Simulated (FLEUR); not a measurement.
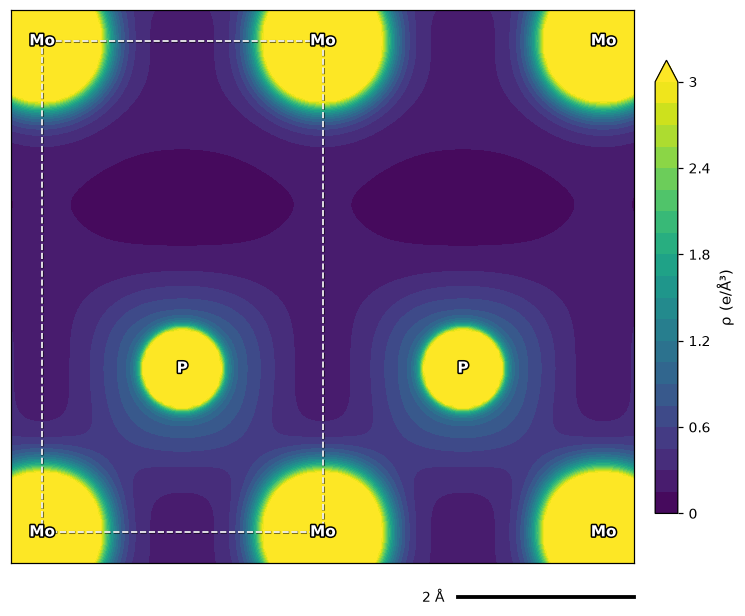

Figure 1: MoP. Total electron density on the (110) plane of the conventional cell.

Space group P-6m2.

Computed with FLEUR Kohn-Sham DFT of a periodic cell, PBE, all-electron in FLEUR MaX-R8.1 (later development tree).

The calculation treats all electrons.

**What does the map show?**

Atoms in the plane: Mo and P.
Mo–P (2.45 Å): the density is about 0.54 e/Å³ at the midpoint.
Between the atoms the lowest density in this plane is 0.09 e/Å³.

The PBE single point behind this (2 atoms in its input) took 5.6 min (wall time) on one thread of Arm Neoverse V1. Launch command: `inpgen -f crystal.txt -profile fastHighL; fleur_MPI`. The host was shared with other jobs.
